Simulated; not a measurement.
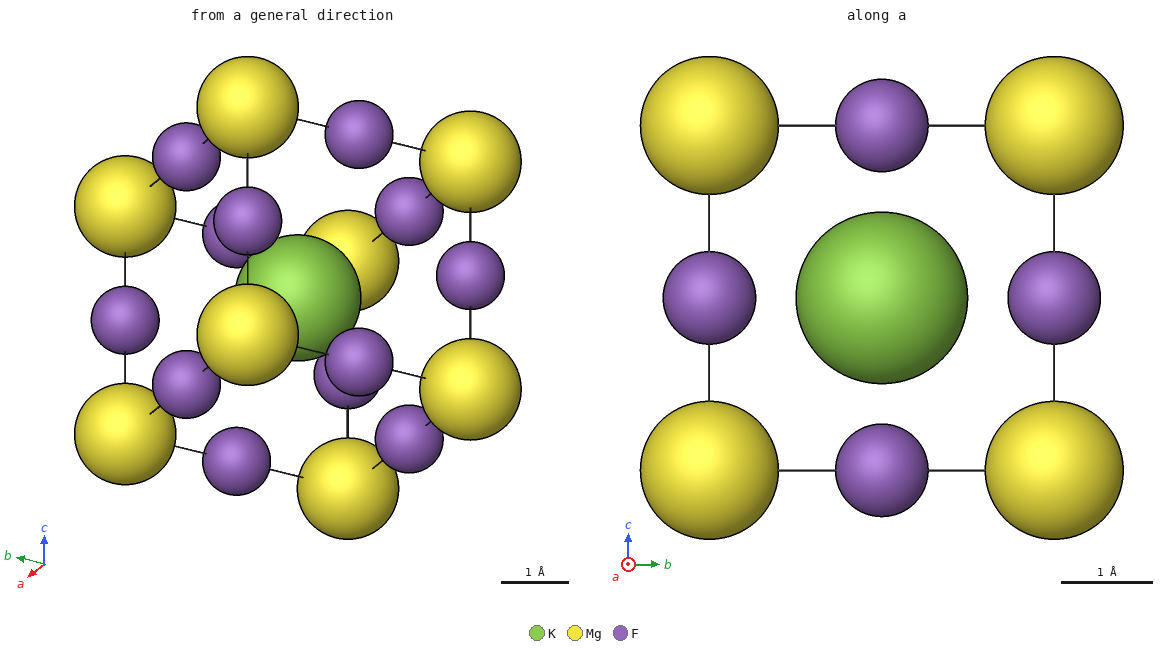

View from a general direction and along the a axis, drawn as a spheres-only model. Atoms at the boundary of the conventional unit cell (the box) are drawn once for each face, edge or corner they touch.

Lattice: a = 3.824 Å, b = 3.824 Å, c = 3.824 Å, α = 90.00°, β = 90.00°, γ = 90.00°.

**What is the chemical formula?**

KMgF3. The cell holds 1 K, 1 Mg, 3 F, counting shared atoms by their share.

**Space group?**

Pm-3m (No. 221), with K on 1b, Mg on 1a and F on 3d.

**To which structure type does it belong?**

Cubic perovskite.

The structure was taken from a structure as deposited in the Crystallography Open Database. The cell was then strained or its atoms displaced on purpose. It was run through an electronic-structure code as a DFT input.

At this level of theory the cell isn't at rest (compressed, at 12 GPa), so its distances can differ from those at equilibrium, the more so the softer the solid.

Time and hardware: a run of the PBEsol single point behind this (5 atoms in its input) needed 1.3 s of wall time on 2 threads of Intel Xeon Platinum 8375C (Ice Lake), with a peak memory of 0.38 GiB. The host was shared, so the time is rough. The program was a development build.
